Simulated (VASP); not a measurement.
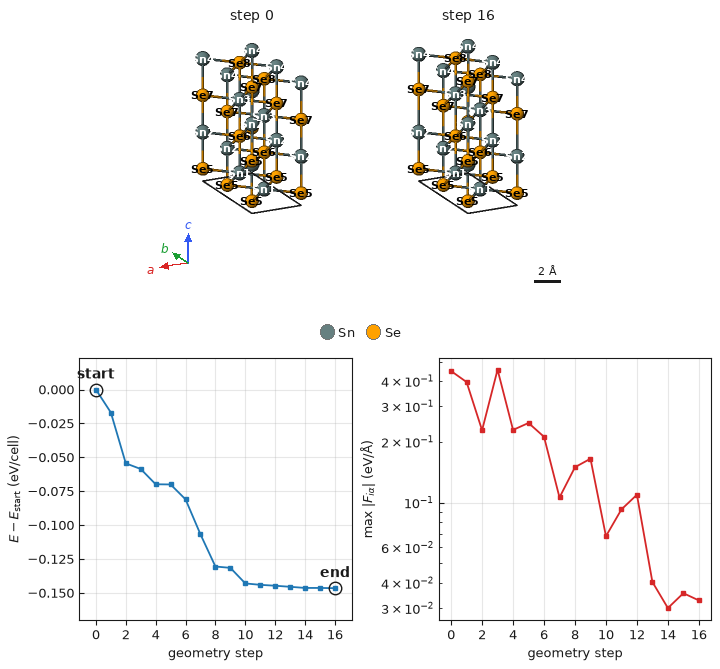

First and last geometry of a relaxation of a slab of composition SnSe, with the history of the run. A ball-and-stick model of the 1 × 2 repeat of the cell, outlined in the plane, without the vacuum, seen from a free direction.

The run lets the atoms move in a fixed cell. 4 atoms are held fixed.

Level of theory: Kohn-Sham DFT of a periodic cell, BLYP, VASP PAW PBE potentials, recommended (VASP).

Input file:
```
SYSTEM = SnSe
AGGAC = 1.0 ; AGGAX = 1.0
ALDAC = 0.0 ; ALDAX = 1.0
ALGO = Fast ; DIPOL = 0.5 0.5 0.500
EDIFF = 1E-6 ; EDIFFG = -0.005
ENCUT = 520 ; GGA = B5
IBRION = 2 ; IDIPOL = 3
ISIF = 2 ; ISMEAR = -1
LASPH = .True. ; LCHARG = .False.
LDIPOL = .True. ; LREAL = .False.
LWAVE = .False. ; NELM = 80
NSW = 40 ; PREC = Accurate
SIGMA = 0.05
```

Run as
```bash
cat potpaw_PBE.64/Sn_d/POTCAR potpaw_PBE.64/Se/POTCAR > POTCAR
mpirun -np 1 vasp_std > vasp.out
```

What do the curves and the structures tell?

The run was cut off at its time limit before the relaxation converged, so the last structure is only a point on the way. The largest move is that of Se7, 0.48 Å along the normal (+c). By element the largest moves are Se 0.48 Å, Sn 0.47 Å. The cell doesn't change. Among the contacts that change: Sn2–Se7 3.010 → 3.491 Å, Sn3–Se6 3.010 → 3.482 Å, Sn4–Se7 3.010 → 2.875 Å, Sn3–Se8 3.010 → 2.893 Å. The energy falls by 0.146 eV per cell of the calculation in 16 geometry steps. Largest force component left free by the constraints: 0.45 eV/Å at the start, 0.033 eV/Å at the end. It ran on 1 thread of Intel(R) Xeon(R) Platinum 8488C (Sapphire Rapids) (shared host).

The BLYP relaxation behind this (8 atoms in its input) was stopped at its time limit after 59 min of wall time on one MPI rank of Intel Xeon Platinum 8488C (Sapphire Rapids). The machine was shared with other jobs.
